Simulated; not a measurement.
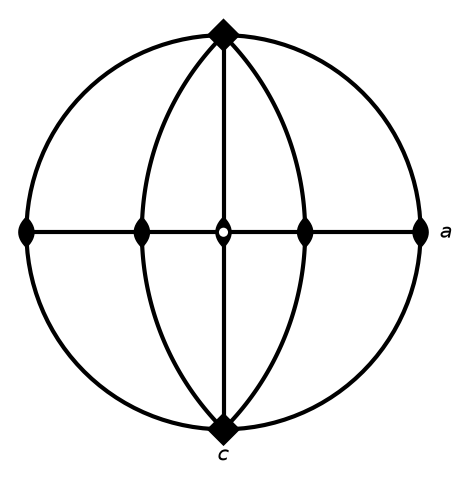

Stereographic projection: heavy lines are mirror planes (a heavy rim: a mirror in the plane of the page); lens, triangle, square and hexagon are 2-, 3-, 4- and 6-fold axes, a lens in an open square is −4, a triangle in an open hexagon −6; thin dashed diameters join the ends of axes that lie in the page; a small open circle marks inversion. The b axis points at the viewer. Computed from the symmetry operations of a computed or model structure of composition Zr2Ag.

Name the crystal class.

4/mmm (D4h), order 16, tetragonal system: one fourfold axis, four twofold axes, five mirror planes, an inversion centre.

Can such a crystal be piezoelectric, pyroelectric or chiral?

It is centrosymmetric, so neither piezoelectric nor pyroelectric; it is not chiral.

The run behind this (3 atoms in its input) took 71 s on 2 threads of Arm Neoverse V2. The host was shared, so the time is rough. The program was a development build.
